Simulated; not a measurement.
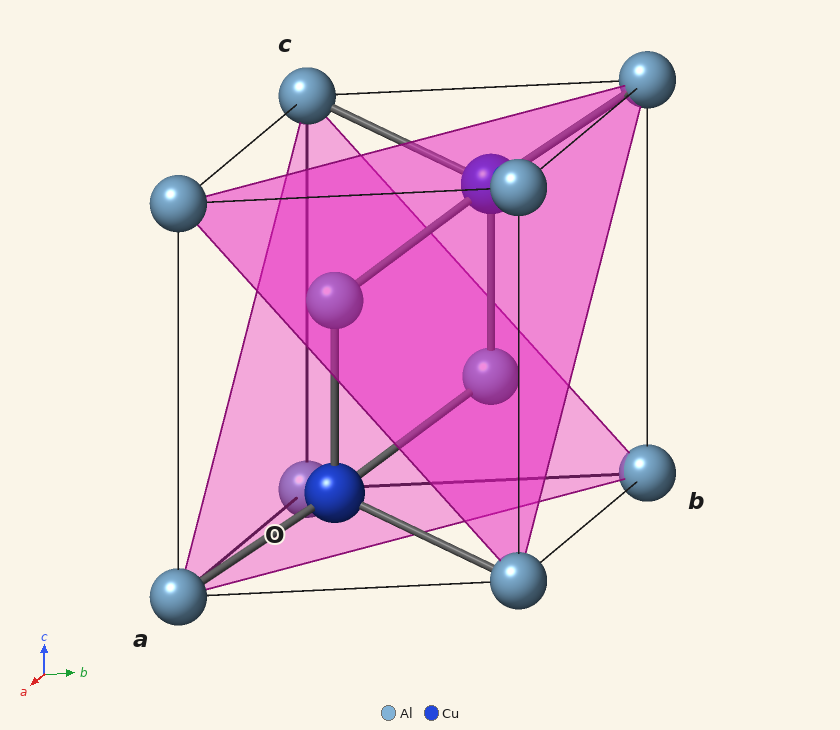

Every member of one family of equally spaced planes, hx + ky + lz = a whole number, that cuts the unit cell is shaded (one member passes through the origin O, touching the cell only at an edge or corner). Crystal: Al3Cu2, the geometry relaxed with DFT PBE, scalar-relativistic, plane waves, PAW. The drawing is computed from the coordinates (standard cell, symmetry found to 0.002 Å).

a = 4.143 Å, b = 4.143 Å, c = 5.040 Å, α = 90.00°, β = 90.00°, γ = 120.00°.

**Index the planes.**

(1 1 1), in four indices (1 1 −2 1); the opposite sign names the same planes. The member next to the origin meets the axes a at 1, b at 1, c at 1.

**What is the spacing?**

d = 1.916 Å.

**Which atoms of the cell lie in these planes (within 0.03 Å)?**

1 of the 3 Al.

Timing: the PBE cell relaxation behind this (5 atoms in its input) took 73 s of wall time on one thread of Arm Neoverse V2, with a peak memory of 0.49 GiB. The host was shared, and the program was a development build.
